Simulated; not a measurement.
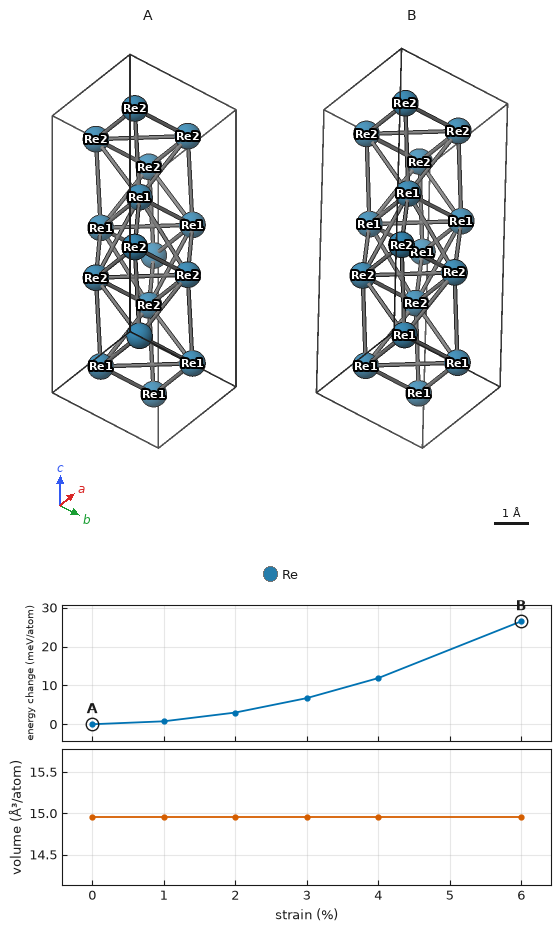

Members of a series of calculations on a crystal of Re (set up in P6_3/mmc), marked on the first curve. A ball-and-stick model of the cell of the calculation, repeated to show the pattern, seen from a free direction.

Computed with an electronic-structure code, DFT PBE, scalar-relativistic, plane waves, PAW. Set-up: plane-wave cutoff 420 eV; k-point mesh 18 × 18 × 10; occupations gaussian; smearing width 0.1 eV; no spin polarisation.

**Describe the series.**

Shear of c along a, cell held, atoms relaxed. A (strain 0.0 %): energy change 0.0 meV/atom, volume 14.95 Å³ per atom. B (strain 6.0 %): energy change 26.5 meV/atom, volume 14.95 Å³ per atom. The rest compares A with B. The drawn cell changes at constant volume: a = b unchanged at 5.550 Å, c 8.968 → 8.985 Å (+0.2 %), α 90.0° → 91.7°, β 90.0° → 86.6°. Some distances before and after: Re–Re 2.756 → 2.692 to 2.827 Å.

Wall-clock times with 2 atoms in the input, where recorded: PBE single point, 10 s; PBE relaxation (5 runs), 83 s to 2.3 min each. They ran on one thread (processor not recorded). This isn't a like-for-like benchmark. The program was a development build.
